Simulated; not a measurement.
Start from this file.

```
CELL_PARAMETERS angstrom
4.20089 0.00000 0.00000
0.00000 4.20089 0.00000
0.00000 0.00000 5.98582
ATOMIC_POSITIONS crystal
In 0.50000 0.50000 0.50000
Ga 0.00000 0.00000 0.00000
As 0.00000 0.50000 0.76944
As 0.50000 0.00000 0.23056
```

Give a crystallographic description of this input.

Its composition is InGaAs₂. It is primitive tetragonal, space group P-4m2 (No. 115). It has 4 atoms to the cell (1 In, 1 Ga, 2 As). The polyhedra are GaAs4 tetrahedra and InAs4 tetrahedra; they share corners. Each In atom has four As in a tetrahedral arrangement at 2.65 Å around it. Ga is coordinated by four As in a tetrahedral arrangement at 2.51 Å. Each As atom has two In and two Ga in a tetrahedral arrangement (2.65 Å to In, 2.51 Å to Ga) around it. The bonds build a three-dimensional framework.

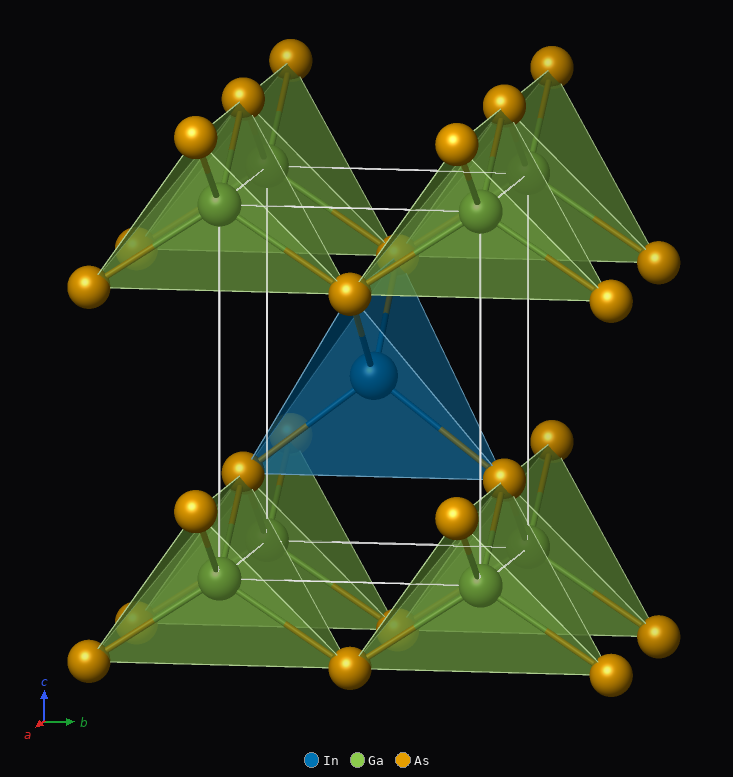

Polyhedral drawing of the structure, looking slightly off an axis. The lines enclose the conventional unit cell; boundary atoms appear with their images. A few atoms beyond the faces are included. Colours: indium blue, gallium green, arsenic orange.

Origin of the cell: a structure listed in the Materials Project. It was relaxed with DFT r2SCAN, scalar-relativistic, plane waves, PAW under a constraint or pressure on the cell, so some stress remains.

Cost: the run behind this (4 atoms in its input) took 6.4 min on one thread of AMD EPYC (Zen 3), with a peak memory of 0.67 GiB. Launch command: `dft run input.yaml --threads 1 --pin off --max-ram 2560MiB --backend cpu --events-out ev --progress --plain --runs-dir out`. The host was shared, and the program was a development build.
